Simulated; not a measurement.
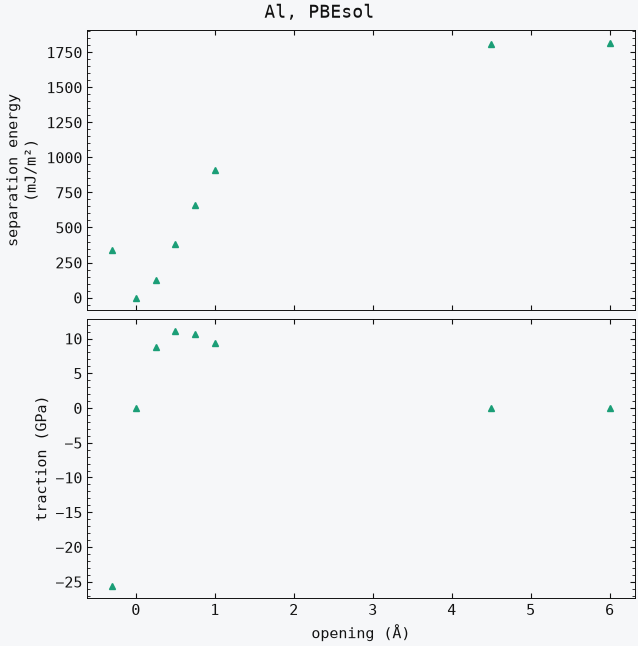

The figure shows the separation energy and traction against opening for Al, space group Im-3m (No. 229).

The given structure:
```xyz
4
Lattice="-1.6064 1.6064 -1.6064 -1.6064 -1.6064 1.6064 0.0000 6.4258 6.4258" Properties=species:S:1:pos:R:3 pbc="T T T"
Al    0.0000    5.6225    5.6225
Al   -1.6064    0.8032    0.8032
Al    0.0000    2.4097    2.4097
Al   -1.6064    4.0161    4.0161
```

Calculation: rigid opening of a crystal across a plane by lengthening cell vector c along the normal, one cut a cell, unrelaxed, by plane-wave density functional theory with PAW datasets, free energies less that of the undisturbed cell; scalar-relativistic. Level: PBEsol, no spin polarisation.

- wave cutoff: 420 eV
- k mesh: 22×22×7
- occupations: Gaussian
- smearing width: 0.15 eV
- k shift: (0, 0, 0) (mesh steps)
- start: relaxed
- height of the cut: 0 (fraction of cell vector c)

The points at opening −0.15 Å, 1.50 Å, 2.00 Å and 3.00 Å are left out of the plot. What values does the calculation give there?

```tsv
opening (Å)	separation energy (mJ/m²)	traction (GPa)
-0.15	72.3	-10.47
1.50	1301.0	6.29
2.00	1547.2	3.73
3.00	1759.7	0.96
```

Run times: 12 of the runs behind this (PBEsol single point; inputs of 4 atoms) took 3.5 to 6 s of wall time each (median 4.7 s), on 2 threads of AMD EPYC 9R45 (Zen 5). Launch command: `dft run input.yaml --threads 2 --pin off --max-ram 5120MiB --backend cpu --events-out ev --progress --plain --runs-dir out`. The hosts were shared, and the program was a development build.
